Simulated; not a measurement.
## WS2: a changed input and its effect

System: WS2 (C2/m, 6 atoms in the cell).
Method of run 1: DFT PBE+D3(BJ), scalar-relativistic, plane waves, PAW, no spin polarisation.

The structure derives from an entry of the Crystallography Open Database. Text and figures count atoms from 1; the logs count them from 0 in places.

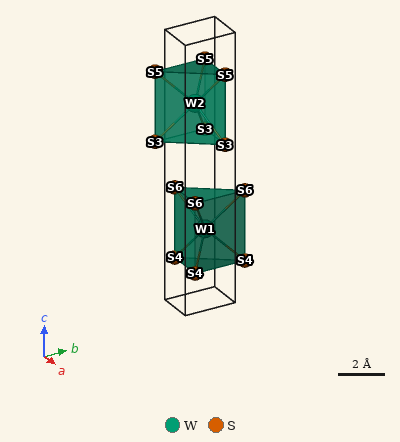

Figure 1. The structure as given in the input (polyhedral view of the cell of the calculation, seen slightly off an axis; polyhedra are completed across the faces of the cell; atoms are numbered from 1 in the order of the input).

## The input, run 1
```yaml
crystal:
  lattice:
    - [3.1542063626, 0.0, 0.0]
    - [-1.5771031813, 2.7316228388, 0.0204871713]
    - [0.0, 0.0910492855, 12.1399047294]
  atoms:
    - { symbol: W, position: [0.3333333333, 0.6666666667, 0.25] }
    - { symbol: W, position: [0.6666666667, 0.3333333333, 0.75] }
    - { symbol: S, position: [0.3333333333, 0.6666666667, 0.6202873801] }
    - { symbol: S, position: [0.6666666667, 0.3333333333, 0.1202873801] }
    - { symbol: S, position: [0.3333333333, 0.6666666667, 0.8797126199] }
    - { symbol: S, position: [0.6666666667, 0.3333333333, 0.3797126199] }
basis:
  ecutwfc: 420
kpoints:
  mp_grid: { grid: [12, 12, 4] }
hamiltonian:
  xc: pbe
  dispersion: d3bj
scf:
  occupations: { method: gaussian, width: 0.05 }
output:
  forces: true
  stress: true
  eigenvalues: true
```

Launched with:
```bash
dft run input.yaml --threads 1 --pin off --max-ram 2560MiB --backend cpu --events-out ev --progress --plain --runs-dir out
```

Hardware: 1 thread of Intel Xeon @ 2.50GHz (Skylake/Cascade Lake), 192 GiB of memory available, shared host.

## Output, shortened to warnings, some set-up lines, iterations and results (run 1)
```
Basis set: ecut = 420 eV, 2023 PW (Γ), exchange–correlation on 48×48×180 points (8 copies of the dense FFT grid, shifted against one another)
Symmetry: 4 space group operations
k-points: 164 of 576
Initial density: superposition of atomic densities (neutral atoms: chi_scale 0, normalization atom), corrected by the library's trained network
[...]
SCF iter   1: F=—  HF=-24385.298255 eV  |F-HF|=—  |Δ(HF+E_count)|=         —  Δρ=5.14e-3  dr2=1.03e-2  ethr=1.77e-3  ⟨swp⟩=6.2  Hψ=24521  notcnv=0
SCF iter   2: F=—  HF=-24385.303763 eV  |F-HF|=—  |Δ(HF+E_count)|=   5.51e-3  Δρ=2.85e-3  dr2=2.47e-3  ethr=1.98e-5  ⟨swp⟩=2.0  Hψ=8439  notcnv=0  defer=13
SCF iter   3: F=—  HF=-24385.308136 eV  |F-HF|=—  |Δ(HF+E_count)|=   4.37e-3  Δρ=7.61e-4  dr2=3.81e-4  ethr=4.75e-6  ⟨swp⟩=2.0  Hψ=7362  notcnv=0  defer=13
SCF iter   4: F=—  HF=-24385.308364 eV  |F-HF|=—  |Δ(HF+E_count)|=   2.28e-4  Δρ=9.76e-5  dr2=1.91e-5  ethr=7.33e-7  ⟨swp⟩=2.0  Hψ=7341  notcnv=0  defer=13
SCF iter   5: F=—  HF=-24385.308424 eV  |F-HF|=—  |Δ(HF+E_count)|=   6.05e-5  Δρ=3.36e-5  dr2=1.35e-6  ethr=3.68e-8  ⟨swp⟩=2.0  Hψ=7274  notcnv=0  defer=13
SCF iter   6: F=—  HF=-24385.308425 eV  |F-HF|=—  |Δ(HF+E_count)|=   7.76e-7  Δρ=9.36e-6  dr2=1.06e-7  ethr=2.59e-9  ⟨swp⟩=2.0  Hψ=7726  notcnv=0  defer=13
SCF iter   7: F=-24385.308425 eV  HF=-24385.308425 eV  |F-HF|=1.35e-9  |Δ(HF+E_count)|=   8.37e-8  Δρ=1.61e-6  dr2=4.58e-9  ethr=1.92e-10  ⟨swp⟩=8.6  Hψ=21548  notcnv=0
SCF 1 converged in 7 iterations: F = -24385.308425 eV  dr2 = 4.58e-9
SCF converged after 7 iterations
Free energy (F): -24385.308425 eV
Harris-Foulkes:  -24385.308425 eV  (|F-HF|=1.35e-9)
Internal energy: -24385.308425 eV  (E = F + TS)
E sigma→0 (E₀):  -24385.308425 eV
Fermi energy:    12.515889 eV
--- Per-component energies (eV) ---
  E_band       = -357.253959
  E_kinetic    = 1334.670929
  E_local      = -3359.288131  (includes V_loc(G=0)·N_el)
  E_nonlocal   = 114.832794
  E_hartree    = 1327.083800
  E_xc         = -925.251988
  E_vxc        = -831.368866  (∫ρ·V_xc dr)
  E_paw        = -19526.339528  (= ΣΔE_a)
  E_vpaw       = -270.269847  (= ΣTr[D̂ρ^β])
  E_aug_tail   = -0.000123  (compensation charges beyond the density's cutoff)
  E_ewald      = -3348.404566
  E_disp       = -2.611612  (pairwise vdW)
  E_smearing   = -0.000000  (= −TS)
  E_closure    = 0.000000  (closes the sum)
  Σ components = -24385.308425   (vs F -24385.308425, Δ=0.00e0)
--- Forces (eV/Å), atoms counted from 1 ---
  atom   1  W      0.00000000    -0.00897126     0.00017243
  atom   2  W     -0.00000000     0.00897126    -0.00017243
  atom   3  S     -0.00000000     0.22320498    -0.00618523
  atom   4  S      0.00000000     0.23309546    -0.00637297
  atom   5  S     -0.00000000    -0.23309546     0.00637297
  atom   6  S      0.00000000    -0.22320498     0.00618523
  max |Σ_I F_I| component: 5.55e-17 eV/Å
--- Stress (GPa, compression-positive) ---
        0.015677       0.000000       0.000000
        0.000000       0.047569      -2.403903
        0.000000      -2.403903       0.055641
  P = ⅓ Tr σ = 0.0396 GPa (0.396 kbar)
```

For run 2 the input was changed thus:
```diff
-  mp_grid: { grid: [12, 12, 4] }
+  mp_grid: { grid: [12, 11, 5] }
+  max_iter: 80
```

How does run 2 compare with run 1?

The energy doesn't change within 0.01 meV per atom. The number of SCF iterations is the same. The irreducible k-points go from 164 to 331. On the same kind of shared host run 2 took about 2.1 times as long.

## Output, shortened to warnings, some set-up lines, iterations and results (run 2)
```
Warning: crystal.symmetry: narrowed to the stabiliser of the k-point mesh — unitary ops 4 → 2; excluded 2 operations that carry a point of the 12×11×5 mesh (shift [0, 0, 0]) off the mesh (the run samples exactly the mesh kpoints.mp_grid names, as under crystal.symmetry.detect: false, and its converged state has the mesh's symmetry, not the crystal's; ε∞, the Born charges and the force constants …
Basis set: ecut = 420 eV, 2023 PW (Γ), exchange–correlation on 48×48×180 points (8 copies of the dense FFT grid, shifted against one another)
Symmetry: 2 space group operations
k-points: 331 of 660
Initial density: superposition of atomic densities (neutral atoms: chi_scale 0, normalization atom), corrected by the library's trained network
[...]
SCF iter   1: F=—  HF=-24385.298305 eV  |F-HF|=—  |Δ(HF+E_count)|=         —  Δρ=5.14e-3  dr2=1.03e-2  ethr=1.77e-3  ⟨swp⟩=6.3  Hψ=49678  notcnv=0
SCF iter   2: F=—  HF=-24385.303785 eV  |F-HF|=—  |Δ(HF+E_count)|=   5.48e-3  Δρ=2.85e-3  dr2=2.47e-3  ethr=1.98e-5  ⟨swp⟩=2.0  Hψ=17057  notcnv=0  defer=9
SCF iter   3: F=—  HF=-24385.308159 eV  |F-HF|=—  |Δ(HF+E_count)|=   4.37e-3  Δρ=7.58e-4  dr2=3.79e-4  ethr=4.75e-6  ⟨swp⟩=2.0  Hψ=14816  notcnv=0  defer=9
SCF iter   4: F=—  HF=-24385.308383 eV  |F-HF|=—  |Δ(HF+E_count)|=   2.25e-4  Δρ=9.77e-5  dr2=1.92e-5  ethr=7.29e-7  ⟨swp⟩=2.0  Hψ=14766  notcnv=0  defer=9
SCF iter   5: F=—  HF=-24385.308446 eV  |F-HF|=—  |Δ(HF+E_count)|=   6.24e-5  Δρ=3.36e-5  dr2=1.35e-6  ethr=3.70e-8  ⟨swp⟩=2.0  Hψ=14678  notcnv=0  defer=9
SCF iter   6: F=—  HF=-24385.308446 eV  |F-HF|=—  |Δ(HF+E_count)|=   7.71e-7  Δρ=9.41e-6  dr2=1.07e-7  ethr=2.59e-9  ⟨swp⟩=2.0  Hψ=15541  notcnv=0  defer=9
SCF iter   7: F=-24385.308447 eV  HF=-24385.308447 eV  |F-HF|=3.20e-9  |Δ(HF+E_count)|=   8.37e-8  Δρ=1.53e-6  dr2=2.59e-9  ethr=1.92e-10  ⟨swp⟩=8.6  Hψ=43437  notcnv=0
SCF 1 converged in 7 iterations: F = -24385.308447 eV  dr2 = 2.59e-9
SCF converged after 7 iterations
Free energy (F): -24385.308447 eV
Harris-Foulkes:  -24385.308447 eV  (|F-HF|=3.20e-9)
Internal energy: -24385.308447 eV  (E = F + TS)
E sigma→0 (E₀):  -24385.308447 eV
Fermi energy:    12.514662 eV
--- Per-component energies (eV) ---
  E_band       = -357.254066
  E_kinetic    = 1334.670743
  E_local      = -3359.287866  (includes V_loc(G=0)·N_el)
  E_nonlocal   = 114.832717
  E_hartree    = 1327.083714
  E_xc         = -925.251981
  E_vxc        = -831.368856  (∫ρ·V_xc dr)
  E_paw        = -19526.339471  (= ΣΔE_a)
  E_vpaw       = -270.269768  (= ΣTr[D̂ρ^β])
  E_aug_tail   = -0.000123  (compensation charges beyond the density's cutoff)
  E_ewald      = -3348.404566
  E_disp       = -2.611612  (pairwise vdW)
  E_smearing   = -0.000000  (= −TS)
  E_closure    = -0.000000  (closes the sum)
  Σ components = -24385.308447   (vs F -24385.308447, Δ=0.00e0)
--- Forces (eV/Å), atoms counted from 1 ---
  atom   1  W     -0.00003916    -0.00900659     0.00015336
  atom   2  W      0.00003916     0.00900659    -0.00015336
  atom   3  S     -0.00001962     0.22318608    -0.00612347
  atom   4  S      0.00002034     0.23311345    -0.00630758
  atom   5  S     -0.00002034    -0.23311345     0.00630758
  atom   6  S      0.00001962    -0.22318608     0.00612347
  max |Σ_I F_I| component: 2.78e-17 eV/Å
--- Stress (GPa, compression-positive) ---
        0.016418       0.000222      -0.000000
        0.000222       0.047186      -2.403901
       -0.000000      -2.403901       0.055090
  P = ⅓ Tr σ = 0.0396 GPa (0.396 kbar)
```

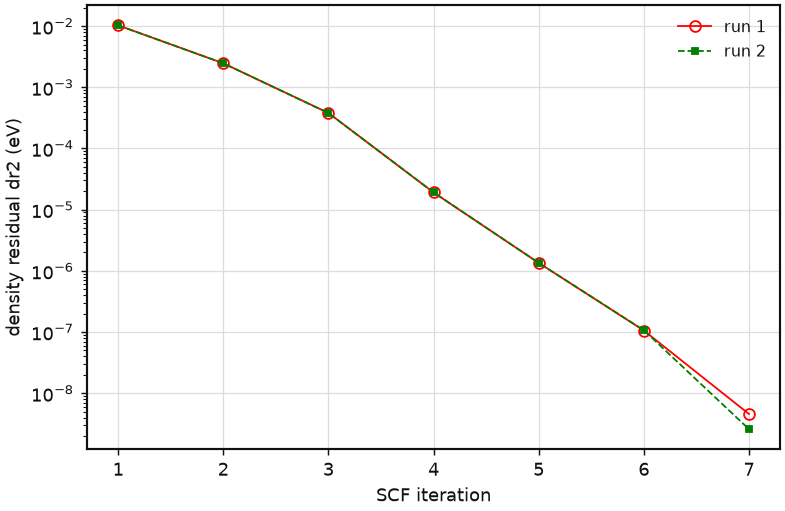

Figure 2. Convergence of the two runs: density residual dr2 against the SCF iteration. Run 1 takes 7 iterations in all, and run 2 takes 7.

## The two runs side by side

```csv
quantity,run 1,run 2
outcome,converged,converged
free energy per atom (eV),−4064.2181,−4064.2181
gap on the mesh (eV),0.89,0.88
pressure (GPa),0.04,0.04
largest force (eV/Å),0.233,0.233
SCF iterations,7,7
irreducible k-points,164,331
plane waves at Γ,2023,2023
wall time (shared host),31 s,66 s
```

For run 1: Spin–orbit coupling is left out, which matters for W. For run 2: A setting was made wrong on purpose: a mesh that breaks the symmetry (`kpoints.mp_grid.grid`). It hardly changed the energy here: the run converged to that of the sound run within 1 meV per atom. Warnings: the k-point mesh lowers the symmetry that the run can use.
